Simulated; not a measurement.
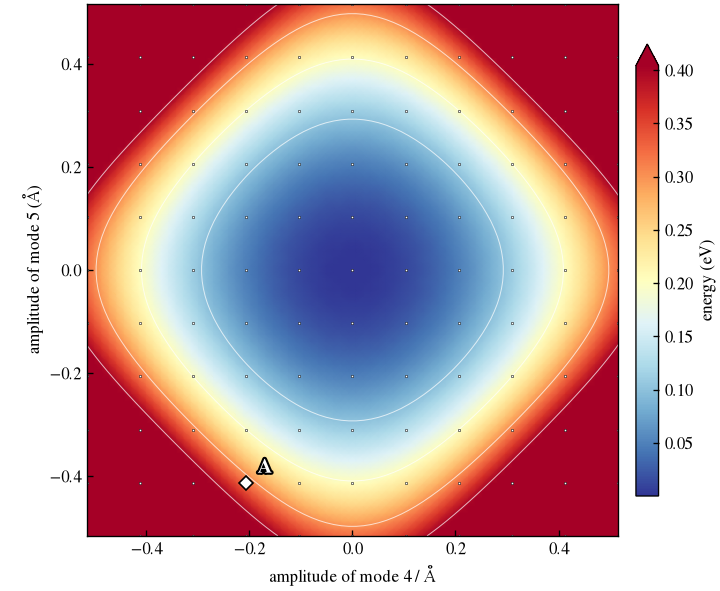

CsBr (Pm-3m, No. 221; 2 atoms in the cell). The energy is mapped over two normal modes frozen in (zone-centre modes of the 2-atom cell of this scan). First axis: amplitude of mode 4 (69 cm⁻¹), largest displacement. Second axis: amplitude of mode 5 (69 cm⁻¹), largest displacement. Nothing is relaxed (the cell and all other modes fixed). The grid has 11 × 11 points; 21 points were computed and 100 follow by symmetry. Points are written as (first, second). Energies are in eV per cell, from the lowest grid point. These are results of DFT PBEsol, scalar-relativistic, plane waves, PAW, not measurements. Settings: cutoff 420 eV, k-mesh 6×6×6, gaussian smearing 0.05 eV, no spin polarisation.

In the figure: a smooth colour map with a few white contour lines, dots at the grid points, one colour for all values above the top of the scale, the point A. Between grid points the surface is interpolated.

Is A at rest? If not, where is it pushed?

Answer. A, at (−0.206 Å, −0.413 Å), is not a stationary point. The computed force is 1.2 eV for each Å towards larger values of the first coordinate and 1.4 eV for each Å towards larger values of the second coordinate.

The run behind this (2 atoms in its input) needed 2.1 min on one thread of Arm Neoverse V2. The command was `dft run input.yaml --threads 1 --pin off --max-ram 2048MiB --backend cpu --events-out ev --progress --plain --runs-dir out`. The host was shared, and the program was a development build.
